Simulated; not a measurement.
**A point defect in MgO: densities and their changes**

Supercell: a = 7.59 Å, b = 7.59 Å, c = 11.10 Å, α = 107.13°, β = 107.13°, γ = 97.97°.

Method: DFT PBE, scalar-relativistic, plane waves, PAW.

Core electrons are frozen (PAW), so the maps are meaningful between the atoms, not at the nuclei.

Part 1: The defect

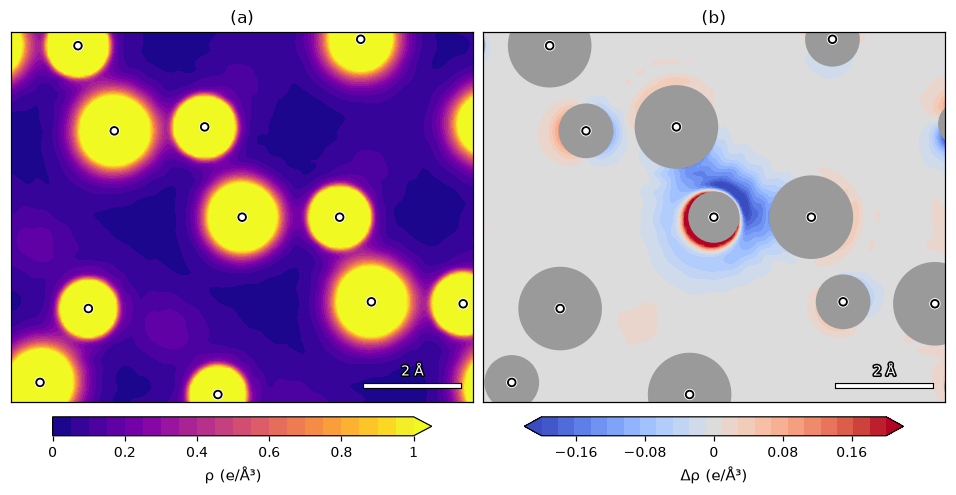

A point defect in MgO, in a 48-site supercell (relaxed): (a) valence pseudo-density and (b) its difference from the perfect crystal, on a plane through the defect site (centre) and two of its neighbours; periodic copies of the defect may show near the edges. Circles mark nuclei; grey discs cover the cores in (b).

Host space group P6_3mc; k mesh 2×2×2, Gaussian smearing of 0.05 eV; spin-polarised. The host cell comes from a database of computed structures, not from a measurement. Periodic copies of the defect are only 7.6 Å apart, so its states may overlap. The defect started at one place with small seeded moments; other sites and spin states weren't tried.

Which defect is it: F on an oxygen site, a magnesium vacancy or interstitial H?

F on an oxygen site: the site holds an atom whose density differs from that of its host twins. Counted by group (filled d shells left out), the cell holds 1 valence electron more than the perfect one, and no moment. The electron count is odd, yet no moment remains: both spins share partly filled bands (by smearing, or filled at some k-points only), which isn't shown to be the ground state.

Part 2: States near the Fermi level

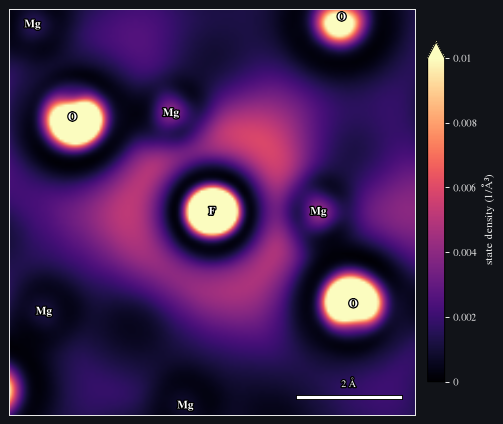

F on an oxygen site in MgO (48-site supercell, relaxed). Density of the Kohn–Sham states between −0.25 and +0.25 eV from the Fermi level, scaled to one electron: a map on a plane through the defect site (centre) and two of its neighbours; periodic copies of the defect may show near the edges.

Is this a localised defect state, and where does it sit?

The summed density of these states is spread over much of the cell: about 10 % lies on the five atoms within 2.2 Å of the site, out of 48.
Shares are sums over atomic cells sized by the Bader volumes.
Projected on a minimal set of atomic orbitals, a measure other than the cells, its character is Mg 3s (60 %), O 2s (20 %) and O 2p (15 %).
The window holds 2.0 one-electron states a cell.
The perfect supercell's gap on this k mesh is 3.5 eV (semilocal functionals narrow gaps, and a coarse mesh can miss the band edges).
The defect cell has no gap at its Fermi level, and these states belong to a host band.

Part 3: Changing the charge

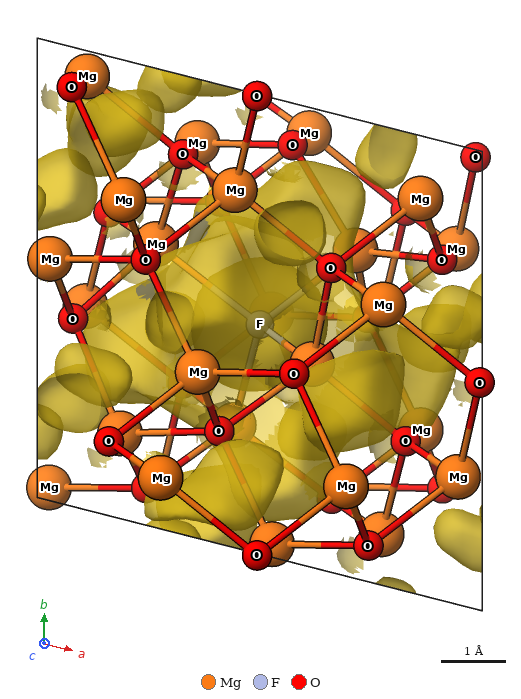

F on an oxygen site in MgO (48-site supercell, charge +1 at the neutral defect's positions). Change of density from the neutral defect, for each electron removed, positive where density is lost: yellow surfaces at +0.003, none at −0.003 1/Å³, in the supercell (defect at the centre) seen along the c axis (the regions close to the nuclei are left out). Cores are masked to 0.9 Å (Mg), 0.6 Å (F) and 0.6 Å (O).

Host space group P6_3mc; k mesh 2×2×2, Gaussian smearing of 0.05 eV; spin-polarised; the charge is compensated by a uniform background, with no correction for the cell's size. The host cell comes from a database of computed structures, not from a measurement. Periodic copies of the defect are only 7.6 Å apart, so its states may overlap. The defect started at one place with small seeded moments; other sites and spin states weren't tried.

Where does the charge come from or go?

The map is the change of the whole density, so it holds the host's screening as well as the carrier: about 15 % of it stands above the even share that like atoms far from the site hold, and about 10 % lies on the five atoms within 2.2 Å of the site, out of 48. The largest shares are on the F atom at the site (under 10 %).
Shares are sums over atomic cells sized by the Bader volumes.
Neither charge state keeps a moment in this calculation; in the one with an odd electron count both spins share partly filled bands, which isn't shown to be the ground state.
The neutral cell has no gap at its Fermi level: its highest electrons sit in a partly filled band, so moments needn't be whole; PBE's narrow gaps, its spreading of carriers and the small cell can add to this.

Run times: 6.1 min (neutral defect), 15 s (perfect supercell), 4.9 min (state densities) and 5.4 min (charged defect), on 4 threads of Arm Neoverse N1, with other jobs on the host.
